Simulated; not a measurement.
System: Al3Cu.

Input file:

```
crystal:
  lattice:
    - [3.9380389284, -0.4214137599, -0.4214137599]
    - [-0.4214137599, 3.9380389284, -0.4214137599]
    - [-0.4214137599, -0.4214137599, 3.9380389284]
  atoms:
    - { symbol: Al, position: [0.0, 0.5, 0.5] }
    - { symbol: Al, position: [0.5, 0.0, 0.5] }
    - { symbol: Al, position: [0.5, 0.5, 0.0] }
    - { symbol: Cu, position: [0.0, 0.0, 0.0] }
basis:
  ecutwfc: 500
kpoints:
  mp_grid: { grid: [14, 14, 14] }
hamiltonian:
  xc: r2scan
scf:
  occupations: { method: gaussian, width: 0.15 }
output:
  forces: true
  stress: true
  eigenvalues: true
  write_density: true
  write_potential: true
  elf: true
  volumetric_format: npy
```

Launched as:

```sh
dft run input.yaml --threads 1 --pin off --max-ram 2560MiB --backend cpu --events-out ev --progress --plain --runs-dir out
```

Below, planes, directions and counts refer to the conventional cell (a = 6.17 Å, b = 6.17 Å, c = 5.36 Å, α = 90.00°, β = 90.00°, γ = 120.00°).

Space group R-3m; a cell that goes back to a database of computed crystals (as listed there, or changed since), not necessarily the ambient phase; computed pressure about 11 GPa in this cell; computed without spin polarisation.

These are results of an electronic-structure code, DFT r2SCAN, scalar-relativistic, plane waves, PAW, not measurements.

Q: What will maps of the valence pseudo-density and electron localisation function show?

A: Al–Cu (2.52 Å): the density is about 0.29 e/Å³ at the midpoint; the ELF peaks at about 0.65 between the atoms.

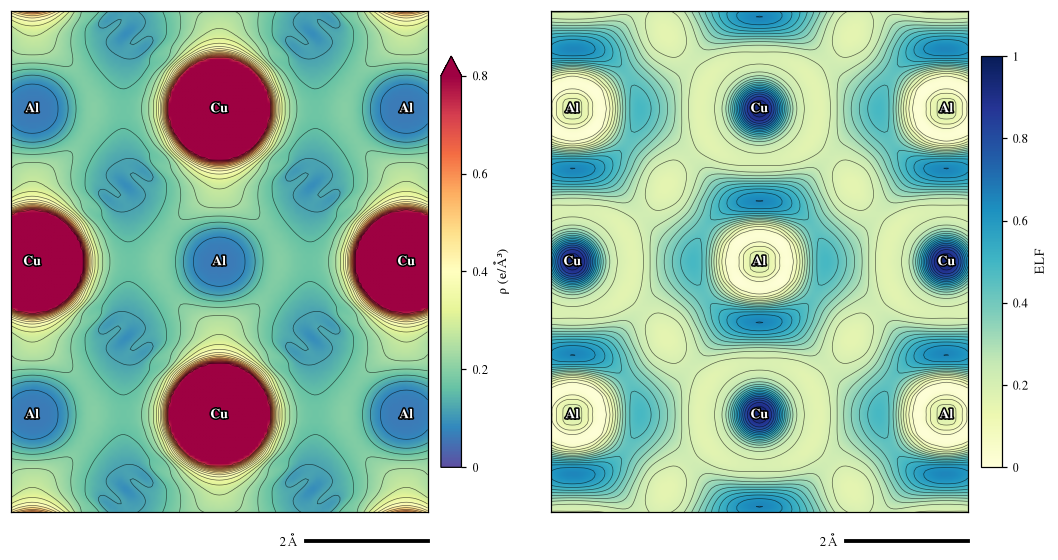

Computed valence pseudo-density and electron localisation function on the (101) plane of the conventional cell, in this order. 

The density is the valence pseudo-density of a PAW calculation; it isn't the true density close to the nuclei.

The r2SCAN single point behind this (4 atoms in its input) needed 86 s on one thread of Intel Xeon at 2.5 GHz (Skylake/Cascade Lake), with a peak memory of 0.7 GiB. The host was shared, so the time is rough. The program was a development build.
